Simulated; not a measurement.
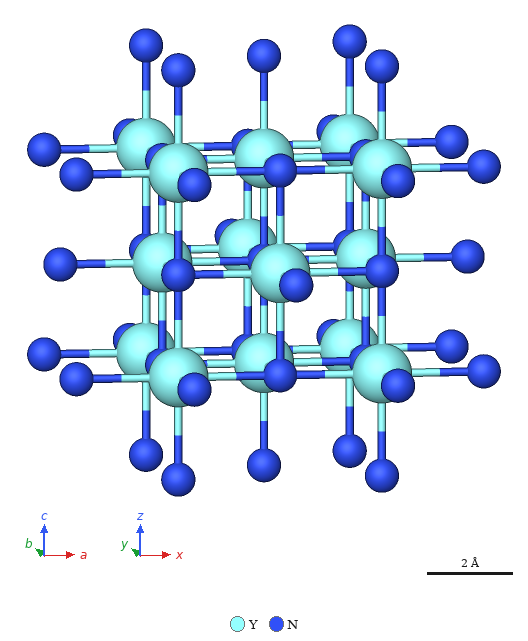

Energy scan for a crystal of YN (Fm-3m), in which the cell is strained in shear in the xz plane, with the atoms kept at their fractional coordinates. x, y and z are the Cartesian axes of the input. The picture shows the reference cell. Style: ball-and-stick. Shown: the conventional cell (4 times the calculation's cell), along the b axis, with a slight tilt. Lengths and directions refer to the drawn axes.

Level of theory: DFT PBEsol, scalar-relativistic, plane waves, PAW. (plane-wave cutoff 420 eV; k-point mesh 12 × 12 × 12; occupations gaussian; smearing width 0.03 eV; no spin polarisation). Energies (free energies at the smearing named) are counted from the cell as listed in its source, which wasn't relaxed.

The input:
```yaml
crystal:
  lattice:
    - [0.0, 2.4385, 2.4385]
    - [2.4385, 0.0, 2.4385]
    - [2.4385, 2.4385, 0.0]
  atoms:
    - { symbol: "Y", position: [0.0, 0.0, 0.0] }
    - { symbol: "N", position: [0.5, 0.5, 0.5] }
basis:
  ecutwfc: 420
kpoints:
  mp_grid: { grid: [12, 12, 12] }
hamiltonian:
  xc: pbesol
scf:
  occupations: { method: gaussian, width: 0.03 }
output:
  forces: true
  stress: true
  eigenvalues: true
```

Command:
```bash
dft run input.yaml --threads 1 --pin off --max-ram 2560MiB --backend cpu --events-out ev --progress --plain --runs-dir out
```

> Give the energy at each point (the strain: −0.0600, −0.0450, −0.0300, −0.0150, 0.0000, 0.0075, 0.0150, 0.0225, 0.0300, 0.0375, 0.0450, 0.0525, 0.0600).

```
engineering shear strain  ΔE (meV/atom)
                 −0.0600           20.3
                 −0.0450           11.4
                 −0.0300            5.1
                 −0.0150            1.3
                  0.0000            0.0
                  0.0075            0.3
                  0.0150            1.3
                  0.0225            2.9
                  0.0300            5.1
                  0.0375            7.9
                  0.0450           11.4
                  0.0525           15.5
                  0.0600           20.3
```

Points that are alike by symmetry were computed once.

The lowest computed point lies at the strain 0.00 (0.0 meV/atom). At the ends of the scan the energy is 20.3 meV/atom (−0.06) and 20.3 meV/atom (0.06). The unrelaxed reference is under a pressure of −2.1 GPa. The distortion takes the space group from Fm-3m to Immm. At the strain −0.06 the cell of the drawing goes a 4.877 → 4.879 Å, c 4.877 → 4.879 Å, β 90.0° → 93.4°.

The computed profile (hollow markers are points alike by symmetry):

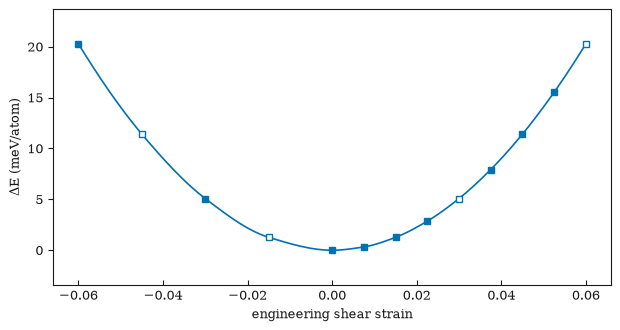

Cost: 9 of the runs behind this (PBEsol single point; inputs of 2 atoms) took 1.6 to 6.3 s of wall time each (median 4.8 s), on one thread of Arm Neoverse V1. The hosts were shared with other jobs. The program was a development build.
